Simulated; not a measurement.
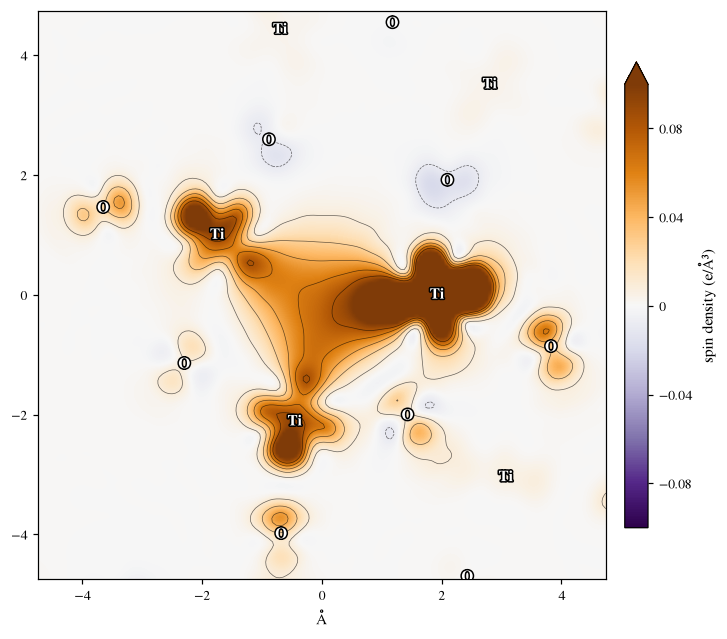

*An oxygen vacancy in TiO2 (48-site supercell, charge +1 at the neutral defect's positions). Spin density (up less down): a map on a plane through the defect site (centre) and two of its neighbours; periodic copies of the defect may show near the edges.*

Host space group C2/m; k mesh 2×2×1, Gaussian smearing of 0.05 eV; spin-polarised; the charge is compensated by a uniform background, with no correction for the cell's size. The host cell comes from a database of computed structures, not from a measurement. Periodic copies of the defect are only 7.5 Å apart, so its states may overlap. The defect started at one place with small seeded moments; other sites and spin states weren't tried.

Theory: DFT PBE, scalar-relativistic, plane waves, PAW.

Core electrons are frozen (PAW), so the fields are smoothed inside the atomic spheres.

How large is the moment, and where does it sit?

The supercell carries 1.0 μB.
The unpaired spin has much of its density in the empty site itself. Atomic cells share that density out among the neighbours: about 70 % lies on the three atoms within 2.2 Å of the site, out of 47. The largest shares are on one Ti atom 1.9 Å from the site (40 %), one Ti atom 2.0 Å from the site (15 %), one Ti atom 2.2 Å from the site (15 %) and one O atom 2.5 Å from the site (under 10 %).

Run times: 3 timed runs behind this (inputs of 47 to 48 atoms) took 24 s to 8.9 min of wall time each, on 4 threads of Arm Neoverse N1. Launch command: `dft run input.yaml --threads 4 --pin off --max-ram 10240MiB --backend cpu --events-out ev --progress --plain --runs-dir out`. The machines were shared with other jobs. The program was a development build.
